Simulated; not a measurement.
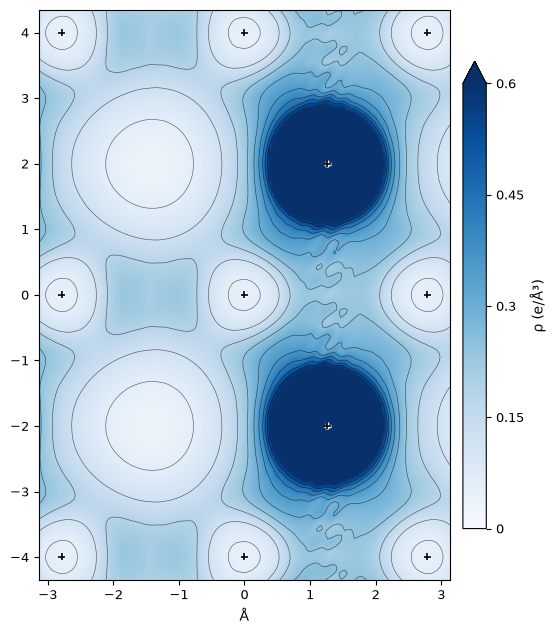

The valence pseudo-density on a plane through atoms (crosses mark nuclei in the plane).

Theory: DFT PBEsol, scalar-relativistic, plane waves, PAW.

Candidates:
A. HfO2, a = 4.83 Å, b = 4.83 Å, c = 3.21 Å, α = 90.00°, β = 90.00°, γ = 90.00°. Space group P4₂/mnm; a cell that goes back to a database of computed crystals (as listed there, or changed since), not necessarily the ambient phase; PAW files of the earlier set (soft_1).
B. Al2Cu, a = 5.57 Å, b = 5.73 Å, c = 5.57 Å, α = 90.00°, β = 90.00°, γ = 90.00°. Space group Fmm2; a point of a scan over the structure, not its minimum; a structure from a database of computed crystals, not necessarily the ambient phase; changed on purpose from its base cell (mode 4 frozen in at -0.072 Å, equal normal strain along x and y -0.0267); not relaxed (largest force 1.2 eV/Å); computed pressure about 7 GPa in this cell; computed without spin polarisation; PAW files of the earlier set (soft_1).

### Which candidate gave the map?

Candidate B: Al2Cu on the (11̄0) plane of the conventional cell, which holds Al and Cu. Al–Cu (2.36 Å): the density is about 0.39 e/Å³ at the midpoint. Al–Cu (2.51 Å): the density is about 0.31 e/Å³ at the midpoint.

Wall time of the runs: PBEsol cell relaxation (6 atoms), 33 s on 2 threads of Intel Xeon Platinum 8488C (Sapphire Rapids); PBEsol single point (3 atoms), 57 s on 2 threads of Arm Neoverse N1. Each time covers all that its run computed. The hosts were shared, and the program was a development build.
